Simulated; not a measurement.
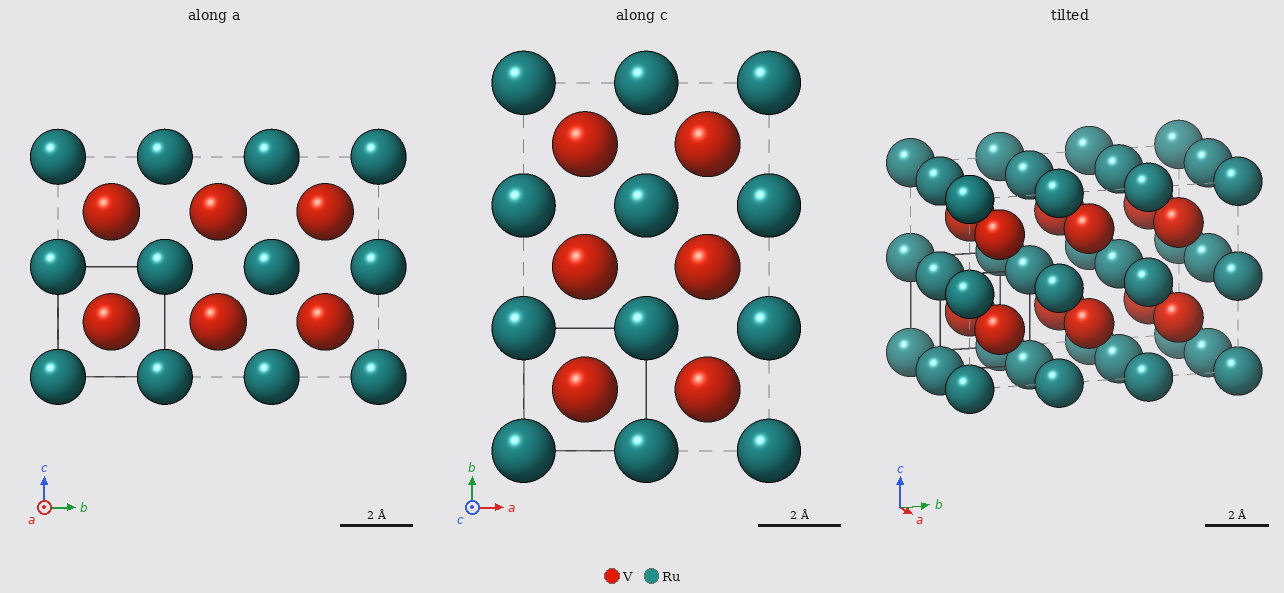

Crystal structure, spheres-only style, seen along the a axis, along the c axis and slightly off an axis. The structure is repeated 2×3×2 times; solid lines mark one unit cell. Cell: a = 3.005 Å, b = 3.005 Å, c = 3.095 Å, α = 90.00°, β = 90.00°, γ = 90.00°.

The formula is VRu. Strictly the space group is P4/mmm (No. 123, within 0.01 Å). It is a distorted form of a primitive cubic structure, space group Pm-3m (No. 221) within 0.25 Å: caesium chloride (CsCl, B2) type. In the cell are 1 V, 1 Ru, which makes 1 formula unit.

Starting structure: a structure as deposited in the Crystallography Open Database. Later steps of the study changed the cell or its atoms. It went into a calculation with the program.

At this level of theory the cell isn't at rest (stretched, at -7 GPa), so its distances can differ from those at equilibrium, the more so the softer the solid.

The PBE single point behind this (2 atoms in its input) took 9.9 s of wall time on one thread (processor not recorded). The program was a development build.
